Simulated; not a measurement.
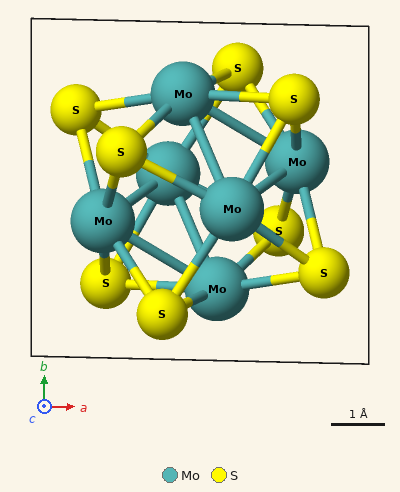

Figure 1. The structure (ball-and-stick view of the cell of the calculation, along the c axis).

**Run report: Mo₃S₄, field-gradient calculation (part 1 of 2)**

Mo₃S₄ (14 atoms in the cell), computed with DFT, PBE, plane waves, PAW, no spin polarisation.

The structure derives from a Materials Project entry. Figures and captions count atoms from 1; the log counts them from 0 in places.

Log
```
scf.n_extra_bands = 8 over 66 filled bands (N_el = 132.0): the run solves 74 bands
Mo: output.efg is read without spin–orbit coupling, which moves field gradients at and beside such atoms by some per cent and up to a factor of two; PAW files take it under magnetization.noncollinear and magnetization.spin_orbit
Engine: dft, x86_64-unknown-linux-gnu
Pseudopotentials: kind: paw
Pseudopotential: Mo, paw, valence charge 14, recommended cutoff 420 eV (normal), Mo.paw
Pseudopotential: S, paw, valence charge 6, recommended cutoff 420 eV (normal), S.paw
Functional definition: PBE
  parameter kappa = 0.804
  parameter beta = 0.06672455060314922
  exchange = pbe_x(kappa = kappa, mu = beta*pi^2/3)
  correlation = pbe_c(beta = beta)
Crystal: 14 atoms, lattice volume = 273.589 Å³
Basis set: ecut = 420 eV, 5323 PW (Γ), exchange–correlation on 90×90×90 points (8 copies of the dense FFT grid, shifted against one another)
Bands: 74, of which v1, the nominal top of the filled ones, is band 66 counted from 1 (65 counted from 0)
Symmetry: 6 space group operations
Space group: R-3 (ITA 148), of the structure as read, at distance tolerance 6.5e-5 Å
k-points: 23 of 125
Non-local potential: Mo, projectors of the file, l = 0: 3, l = 1: 2, l = 2: 2, l = 3: 1
Non-local potential: S, projectors of the file, l = 0: 2, l = 1: 2, l = 2: 2
PAW form: soft (Blöchl's): semilocal exchange-correlation on the pseudo side does not see the compensation charge
PAW one-centre angular grid: Mo, 590 points (default); XC on 64 Gauss nodes
PAW one-centre angular grid: S, 110 points (default); XC on 64 Gauss nodes
Initial density: superposition of atomic densities (neutral atoms: chi_scale 0, normalization atom), corrected by the library's trained network
Initial wavefunctions: pseudopotential atomic-orbital guess
Functional: x = pbe(κ = 0.804, μ = 0.2195149727645171), c = pbe(β = 0.06672455060314922)
SCF iter   1: F=—  HF=-36962.495988 eV  |F-HF|=—  |Δ(HF+E_count)|=         —  Δρ=6.16e-3  dr2=6.20e-2  ethr=1.77e-3  ⟨swp⟩=7.3  Hψ=7179  notcnv=0
preconditioner: auto → LDOS  [metal: Δε(μ)=0.009 eV  Ē_g=6.497 eV  σ=0.050 eV  W_gap=0.05  n_scr=74 (ndim 8)  ℏωp=20.6 eV  f_vac=0.079  D(μ)=8.29/eV (n_scr^D=56)  β→1.0]
SCF iter   2: F=—  HF=-36962.500193 eV  |F-HF|=—  |Δ(HF+E_count)|=   4.20e-3  Δρ=2.45e-3  dr2=2.86e-2  ethr=4.70e-5  ⟨swp⟩=2.0  Hψ=3563  notcnv=0  defer=25
SCF iter   3: F=—  HF=-36962.493238 eV  |F-HF|=—  |Δ(HF+E_count)|=   6.95e-3  Δρ=8.36e-4  dr2=2.92e-3  ethr=2.17e-5  ⟨swp⟩=2.0  Hψ=3216  notcnv=0  defer=25
SCF iter   4: F=—  HF=-36962.492486 eV  |F-HF|=—  |Δ(HF+E_count)|=   7.52e-4  Δρ=2.13e-4  dr2=1.21e-4  ethr=2.21e-6  ⟨swp⟩=2.0  Hψ=3067  notcnv=0  defer=25
SCF iter   5: F=—  HF=-36962.492465 eV  |F-HF|=—  |Δ(HF+E_count)|=   2.09e-5  Δρ=5.07e-5  dr2=7.73e-6  ethr=9.16e-8  ⟨swp⟩=3.0  Hψ=4059  notcnv=0  defer=25
SCF iter   6: F=—  HF=-36962.492686 eV  |F-HF|=—  |Δ(HF+E_count)|=   2.21e-4  Δρ=1.54e-5  dr2=6.44e-7  ethr=5.86e-9  ⟨swp⟩=2.0  Hψ=2652  notcnv=0  defer=25
SCF iter   7: F=-36962.492686 eV  HF=-36962.492687 eV  |F-HF|=4.12e-8  |Δ(HF+E_count)|=   2.28e-8  Δρ=3.72e-6  dr2=5.75e-8  ethr=7.58e-11  ⟨swp⟩=15.8  Hψ=14224  notcnv=0
SCF 1 converged in 7 iterations: F = -36962.492686 eV  dr2 = 5.75e-8
  greatest PAW one-centre occupation: 0.998 electrons in one spin orbital (limit 2), on the Mo atom at site 5 (counted from 0), in its partial waves of l = 0
SCF converged after 7 iterations
Free energy (F): -36962.492686 eV
Harris-Foulkes:  -36962.492687 eV  (|F-HF|=4.12e-8)
Internal energy: -36962.420239 eV  (E = F + TS)
E sigma→0 (E₀):  -36962.456463 eV
Entropy (-TS):   -0.072447 eV (-5.175 meV/atom)
Fermi energy:    10.222817 eV
--- Per-component energies (eV) ---
  E_band       = -1072.591174
  E_kinetic    = 3508.661386
  E_local      = -12530.454866  (includes V_loc(G=0)·N_el)
  E_nonlocal   = 1083.832371
  E_hartree    = 4922.235706
  E_xc         = -1879.189225
  E_vxc        = -2075.708993  (∫ρ·V_xc dr)
  E_paw        = -24010.351715  (= ΣΔE_a)
  E_vpaw       = -903.376432  (= ΣTr[D̂ρ^β])
  E_aug_tail   = 0.000284  (compensation charges beyond the density's cutoff)
  E_ewald      = -8057.154179
  E_smearing   = -0.072447  (= −TS)
  E_closure    = 0.000000  (closes the sum)
  Σ components = -36962.492686   (vs F -36962.492686, Δ=0.00e0)
--- Forces (eV/Å), atoms counted from 1 ---
  atom   1  Mo     0.03415813    -0.10159501     0.09214383
  atom   2  Mo     0.07090479     0.08037932     0.09214383
  atom   3  Mo    -0.10506293     0.02121569     0.09214383
  atom   4  Mo    -0.03415813     0.10159501    -0.09214383
  atom   5  Mo    -0.07090479    -0.08037932    -0.09214383
  atom   6  Mo     0.10506293    -0.02121569    -0.09214383
  atom   7  S      0.02634412    -0.08187242    -0.03137922
  atom   8  S      0.05773154     0.06375089    -0.03137922
  atom   9  S     -0.08407566     0.01812154    -0.03137922
  atom  10  S     -0.02634412     0.08187242     0.03137922
  atom  11  S     -0.05773154    -0.06375089     0.03137922
  atom  12  S      0.08407566    -0.01812154     0.03137922
  atom  13  S     -0.00000000    -0.00000000     0.10943887
  atom  14  S      0.00000000     0.00000000    -0.10943887
  max |Σ_I F_I| component: 4.16e-17 eV/Å
--- Stress (GPa, compression-positive) ---
       -0.683464      -0.000000       0.000000
        0.000000      -0.683464       0.000000
        0.000000       0.000000      -0.880270
  P = ⅓ Tr σ = -0.7491 GPa (-7.491 kbar)
--- PAW observables at the nuclei: V_zz in 10²¹ V/m², potentials from the cell's mean, atoms counted from 1 ---
  atom   1  Mo V_zz =    +1.685149   η = 0.9989   by run symmetry: allowed   C_q = -0.8964 MHz
            electrostatic potential = -6351.007777 V   contact ρ = none
  atom   2  Mo V_zz =    +1.685149   η = 0.9989   by run symmetry: allowed   C_q = -0.8964 MHz
            electrostatic potential = -6351.007777 V   contact ρ = none
  atom   3  Mo V_zz =    +1.685149   η = 0.9989   by run symmetry: allowed   C_q = -0.8964 MHz
            electrostatic potential = -6351.007777 V   contact ρ = none
  atom   4  Mo V_zz =    +1.685149   η = 0.9989   by run symmetry: allowed   C_q = -0.8964 MHz
            electrostatic potential = -6351.007777 V   contact ρ = none
  atom   5  Mo V_zz =    +1.685149   η = 0.9989   by run symmetry: allowed   C_q = -0.8964 MHz
            electrostatic potential = -6351.007777 V   contact ρ = none
  atom   6  Mo V_zz =    +1.685149   η = 0.9989   by run symmetry: allowed   C_q = -0.8964 MHz
            electrostatic potential = -6351.007777 V   contact ρ = none
  atom   7  S  V_zz =    -4.151565   η = 0.8484   by run symmetry: allowed   C_q = +6.9667 MHz
            electrostatic potential = -1635.759205 V   contact ρ = none
  atom   8  S  V_zz =    -4.151565   η = 0.8484   by run symmetry: allowed   C_q = +6.9667 MHz
            electrostatic potential = -1635.759205 V   contact ρ = none
  atom   9  S  V_zz =    -4.151565   η = 0.8484   by run symmetry: allowed   C_q = +6.9667 MHz
            electrostatic potential = -1635.759205 V   contact ρ = none
  atom  10  S  V_zz =    -4.151565   η = 0.8484   by run symmetry: allowed   C_q = +6.9667 MHz
            electrostatic potential = -1635.759205 V   contact ρ = none
  atom  11  S  V_zz =    -4.151565   η = 0.8484   by run symmetry: allowed   C_q = +6.9667 MHz
            electrostatic potential = -1635.759205 V   contact ρ = none
  atom  12  S  V_zz =    -4.151565   η = 0.8484   by run symmetry: allowed   C_q = +6.9667 MHz
            electrostatic potential = -1635.759205 V   contact ρ = none
  atom  13  S  V_zz =    -1.217678   η = 0.0000   by run symmetry: allowed   C_q = +2.0434 MHz
            electrostatic potential = -1636.553681 V   contact ρ = none
  atom  14  S  V_zz =    -1.217678   η = 0.0000   by run symmetry: allowed   C_q = +2.0434 MHz
            electrostatic potential = -1636.553681 V   contact ρ = none
--- Band table (eV; the first three rows and the last of 23) ---
  k-point 0: bands = ["-50.8201", "-50.7480", "-50.7066", "-50.7066", "-50.6897", "-50.6897", "-25.3067", "-25.1658", "-25.1557", "-25.1557", "-25.1062", "-25.1062", "-25.0823", "-24.8408", "-24.8408", "-24.7686", "-24.7200", "-24.7200", "-24.7142", "-24.6972", "-24.5731", "-24.5731", "-24.5542", "-24.5542", "-4.0448", "-2.9821", "-2.9821", "-2.9357", "-2.7400", "-2.7400", "-2.2026", "-1.9500", "4.1412", "4.1412", "4.6680", "4.6680", "4.9799", "5.0547", "5.5474", "5.5786", "5.6434", "5.6434", "5.9994", "5.9994", "6.2161", "6.2824", "6.2824", "6.3169", "6.3169", "6.5829", "6.7526", "7.0120", "7.6505", "7.6505", "7.9825", "7.9825", "8.1820", "8.5793", "8.5793", "9.1209", "9.1209", "9.6186", "9.6710", "10.1248", "10.2121", "10.2121", "11.0635", "11.0635", "11.5685", "11.6606", "11.6606", "12.2179", "12.2179", "12.3870"]
  k-point 1: bands = ["-50.8188", "-50.7496", "-50.7099", "-50.7066", "-50.6897", "-50.6860", "-25.3029", "-25.1793", "-25.1564", "-25.1458", "-25.1052", "-25.1007", "-25.0837", "-24.8485", "-24.8387", "-24.7755", "-24.7214", "-24.7192", "-24.7167", "-24.6851", "-24.5768", "-24.5747", "-24.5527", "-24.5518", "-3.9730", "-3.0740", "-2.9666", "-2.9457", "-2.7484", "-2.7318", "-2.1907", "-1.9727", "4.1401", "4.2379", "4.5709", "4.6798", "4.9466", "5.0985", "5.3240", "5.4382", "5.6018", "5.8428", "5.8946", "6.0723", "6.2406", "6.3161", "6.3409", "6.4178", "6.5343", "6.6173", "6.7859", "7.1136", "7.4899", "7.6841", "7.9599", "8.0522", "8.1418", "8.5447", "8.5698", "9.1073", "9.1553", "9.5073", "9.6194", "10.0664", "10.1492", "10.2554", "10.7640", "10.9343", "11.5015", "11.7033", "11.8001", "12.2371", "12.3274", "12.3668"]
  k-point 2: bands = ["-50.8165", "-50.7526", "-50.7136", "-50.7066", "-50.6897", "-50.6817", "-25.2967", "-25.1902", "-25.1577", "-25.1392", "-25.1033", "-25.0941", "-25.0851", "-24.8620", "-24.8356", "-24.7805", "-24.7268", "-24.7198", "-24.7157", "-24.6701", "-24.5821", "-24.5770", "-24.5501", "-24.5493", "-3.8101", "-3.2724", "-2.9851", "-2.8929", "-2.7801", "-2.7263", "-2.1513", "-2.0256", "4.1606", "4.3389", "4.4732", "4.6843", "4.8651", "5.1442", "5.2532", "5.3144", "5.5921", "5.7781", "6.0143", "6.0158", "6.2643", "6.3321", "6.3658", "6.4390", "6.7890", "6.9147", "6.9745", "7.1850", "7.3840", "7.5856", "7.8579", "8.0113", "8.2407", "8.5340", "8.5849", "9.0369", "9.2117", "9.2298", "9.6420", "9.9478", "10.1154", "10.2137", "10.4042", "10.7939", "11.5350", "11.7697", "11.9420", "12.1741", "12.2150", "12.3311"]
  k-point 22: bands = ["-50.8087", "-50.7596", "-50.7183", "-50.7179", "-50.6782", "-50.6781", "-25.2597", "-25.1886", "-25.1682", "-25.1573", "-25.0977", "-25.0943", "-25.0907", "-24.8535", "-24.8527", "-24.8376", "-24.7196", "-24.6925", "-24.6896", "-24.6545", "-24.5962", "-24.5901", "-24.5477", "-24.5455", "-3.3855", "-3.1284", "-3.1043", "-3.0760", "-2.8523", "-2.8375", "-2.2294", "-2.1806", "4.2963", "4.4844", "4.5397", "4.7579", "4.8688", "4.9463", "5.1350", "5.1937", "5.2733", "5.4772", "5.6048", "6.2836", "6.3144", "6.7327", "6.7712", "6.8774", "7.0625", "7.1327", "7.2283", "7.2884", "7.4194", "7.7428", "8.0516", "8.1070", "8.2355", "8.3501", "8.5153", "8.9506", "9.1004", "9.1662", "9.4096", "9.5363", "9.7327", "9.8005", "10.1716", "10.2496", "11.7149", "11.8688", "11.9167", "12.2264", "12.3422", "12.4277"]
--- Löwdin populations: 14 sites ---
  site symbol       q [e]
     0     Mo     13.7026
     1     Mo     13.7026
     2     Mo     13.7026
     3     Mo     13.7026
     4     Mo     13.7026
     5     Mo     13.7026
     6      S      6.0765
     7      S      6.0765
     8      S      6.0765
     9      S      6.0765
    10      S      6.0765
    11      S      6.0765
    12      S      6.1758
    13      S      6.1758
  spilling = 0.007375 (of n_electrons = 132.000000)
```

File rho_z.tsv
```
# z_ang	rho[e/angstrom^3]
# format = dft-planar-average/11
# lattice	4.644429181	2.681462438	3.661368206
# lattice	-4.644429181	2.681462438	3.661368206
# lattice	0.000000000	-5.362924876	3.661368206
# sites	14
# site	42	-0.674143540	1.425500291	4.276445113
# site	42	-0.897447695	-1.296575577	4.276445113
# site	42	1.571591235	-0.128924714	4.276445113
# site	42	0.674143540	-1.425500291	6.707659506
# site	42	0.897447695	1.296575577	6.707659506
# site	42	-1.571591235	0.128924714	6.707659506
# site	16	-2.785468535	0.239250805	4.591721868
# site	16	1.185536993	-2.531911915	4.591721868
# site	16	1.599931542	2.292661110	4.591721868
# site	16	2.785468535	-0.239250805	6.392382752
# site	16	-1.185536993	2.531911915	6.392382752
# site	16	-1.599931542	-2.292661110	6.392382752
# site	16	0.000000000	-0.000000000	2.427937469
# site	16	0.000000000	-0.000000000	8.556167150
0.000000	1.184427e-1
0.144302	1.238066e-1
0.288604	1.393220e-1
0.432905	1.644911e-1
0.577207	2.033949e-1
0.721509	2.629475e-1
0.865811	3.424725e-1
1.010112	4.272619e-1
1.154414	4.958743e-1
1.298716	5.357819e-1
1.443018	5.485051e-1
1.587320	5.411005e-1
1.731621	5.213422e-1
1.875923	5.031173e-1
2.020225	5.037368e-1
2.164527	5.331815e-1
2.308828	5.866060e-1
2.453130	6.477681e-1
2.597432	7.007560e-1
2.741734	7.367066e-1
2.886036	7.550229e-1
3.030337	7.610610e-1
```

The run behind this (14 atoms in its input) took 23 s (wall time) on one thread of AMD EPYC 9R14 (Zen 4), with a peak memory of 0.71 GiB. Command: `dft run input.yaml --threads 1 --pin off --max-ram 3072MiB --backend cpu --events-out ev --progress --plain --runs-dir out`. The host was shared, so the time is rough. The program was a development build.
